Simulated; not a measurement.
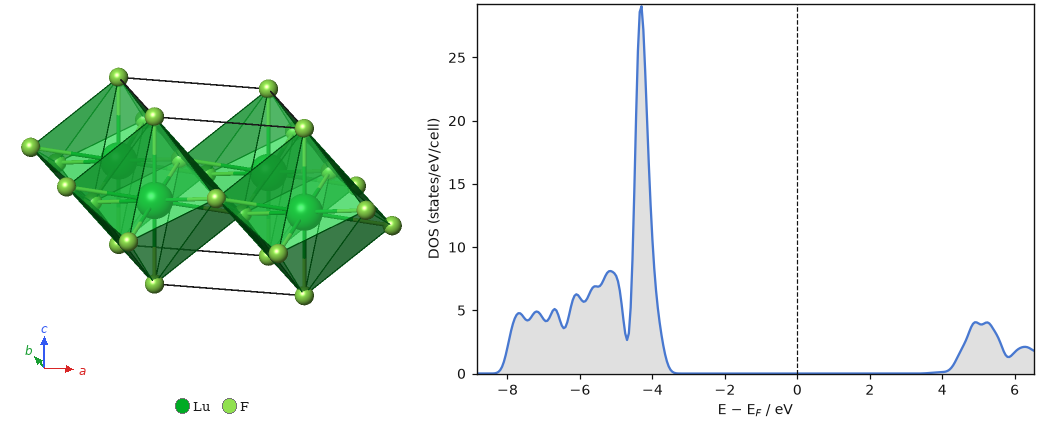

Write a caption that states what the plot shows.

Density of states of LuF3, space group P-3m1, 4 atoms in the cell, beside the structure. DFT, r2SCAN+rVV10, plane waves, PAW, no spin polarisation, 12×12×8 k mesh. Energies are counted from the Fermi level. The curve is built from the levels of the k mesh with Gaussians 0.3 eV wide, which also blur the band edges.

There is a gap; over the k points computed it is 7.12 eV (indirect; the smallest direct gap is 7.28 eV). The upper group of valence states starts about 4.5 eV under the valence-band top (which lies at −3.6 eV on this axis), with a gap beneath it; it holds about 32 electrons a cell.

Spin-orbit coupling is left out, which matters for Lu.

Cost: the r2SCAN+rVV10 single point behind this (4 atoms in its input) took 7.7 s of wall time on 2 threads of Intel Xeon 6975P-C (Granite Rapids), with a peak memory of 0.72 GiB. The host was shared with other jobs. The program was a development build.
